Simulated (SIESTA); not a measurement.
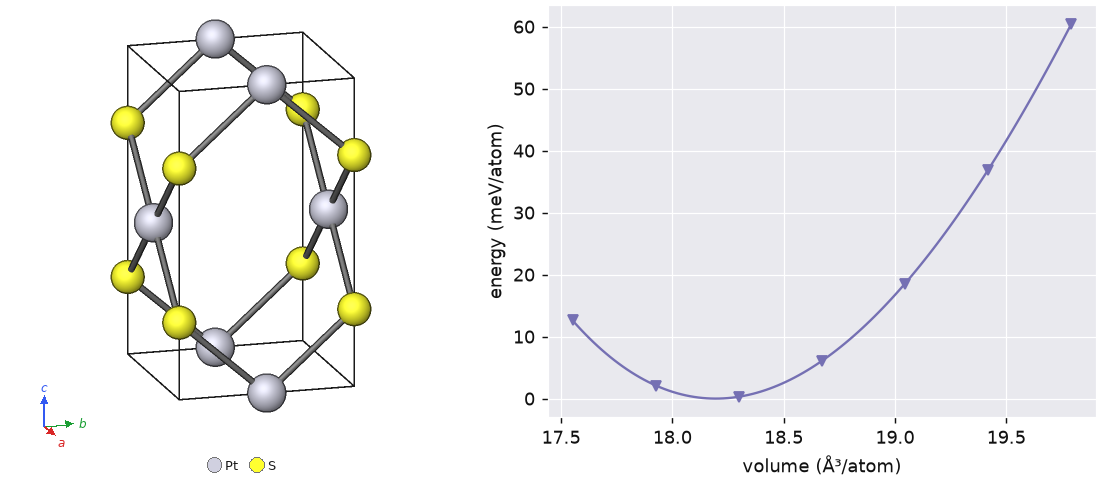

The plot gives the computed energy against volume for PtS, space group P4_2/mmc (No. 131). The conventional cell is drawn beside the plot.

Cell as given: a = 3.494 Å, b = 3.494 Å, c = 6.116 Å, α = 90.00°, β = 90.00°, γ = 90.00°; 4 atoms.

Computed with SIESTA 5.4.2: DFT in numerical atomic orbitals with pseudopotentials, no spin polarisation; energies at scaled volumes of the given cell, shape and fractions fixed, counted from the fit's minimum, third-order Birch-Murnaghan fit. Level: LDA.

- k mesh: 8×8×5
- occupations: Fermi–Dirac
- smearing width: 0.05 eV
- potentials: PseudoDojo 0.4 standard, converted to PSML, two zetas on semicore shells
- program settings: basis DZP, mesh cutoff 800 Ry

This calculation gives: equilibrium volume 18.20 Å³/atom and bulk modulus 165 GPa.

Now the level changes from LDA to PBEsol. What happens?

The equilibrium volume rises from 18.20 to 18.56 Å³/atom (+2.0 %) and the bulk modulus falls from 165 to 154 GPa (−6.7 %).

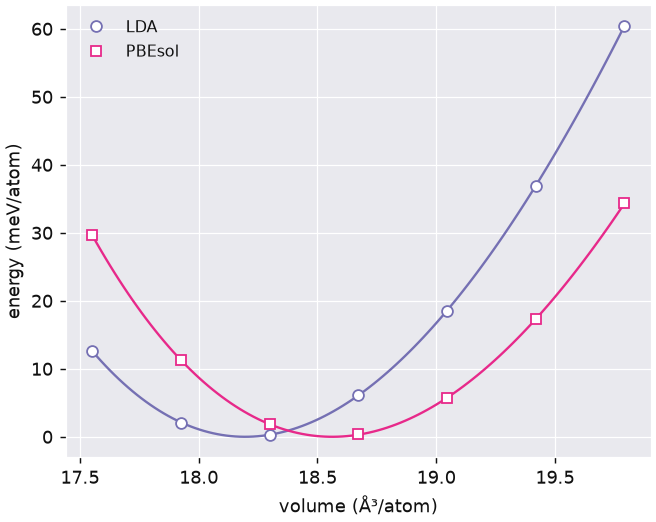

The two results together.

For both, limits of the calculation: mulliken charges of long orbitals; short basis over semicore shells; spin-orbit coupling left out, heavy elements; the atomic fractions, and in a volume scan the shape, are frozen while scaling, which makes layered, chain and framework solids too stiff.

V0 and the bulk modulus come from third-order Birch–Murnaghan fits.

Wall time of the runs with 4 atoms in the input: LDA single point (7 runs), 50 to 57 s each; PBEsol single point (7 runs), 54 to 66 s each; LDA equation of state, 6.3 min; PBEsol equation of state, 7.2 min. They ran on one thread of Arm Neoverse V1 or Intel Xeon Platinum 8488C (Sapphire Rapids). Each time covers all that its run computed. The hosts were shared with other jobs, which can slow a run.
